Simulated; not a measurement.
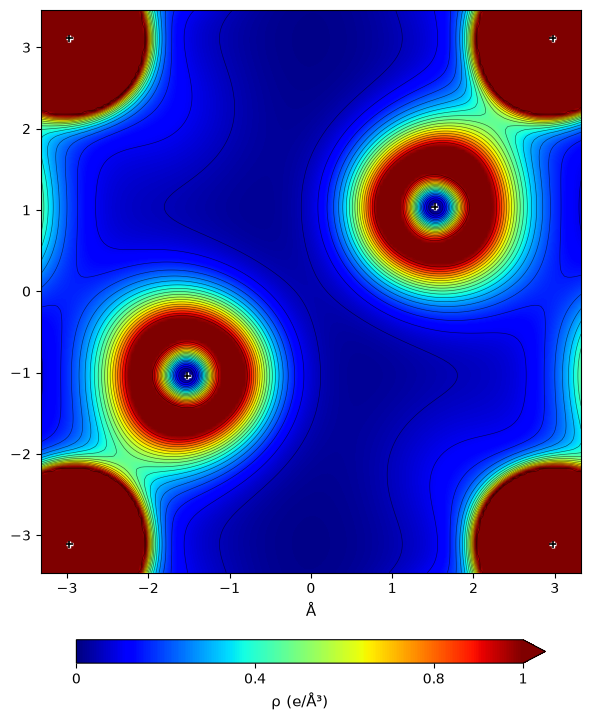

The valence electron density on a plane through atoms (crosses mark nuclei in the plane).

Level of theory: DFT, PBEsol, PAW with the program's default frozen-core files, scalar-relativistic; relaxation of cell and atoms.

Candidates:
A. HfS$_{2}$, a = 3.59 Å, b = 3.59 Å, c = 5.95 Å, α = 90.00°, β = 90.00°, γ = 120.00°. Space group P-3m1; a cell that goes back to a database of computed crystals (as listed there, or changed since), not necessarily the ambient phase.
B. LiCl, a = 5.06 Å, b = 5.06 Å, c = 5.06 Å, α = 90.00°, β = 90.00°, γ = 90.00°. Space group Fm-3m.

Which system is this?

Candidate A: HfS$_{2}$ on the (110) plane of the conventional cell, which holds Hf and S. Hf–S (2.53 Å): the density is about 0.47 e/Å³ at the midpoint.

Timing: of two timed runs behind this (PBEsol relaxation; inputs of 2 to 3 atoms), the shorter took 3.2 s of wall time and the longer 23 s, on 2 threads of Arm Neoverse V1. The hosts were shared, so the times are rough. The program was a development build.
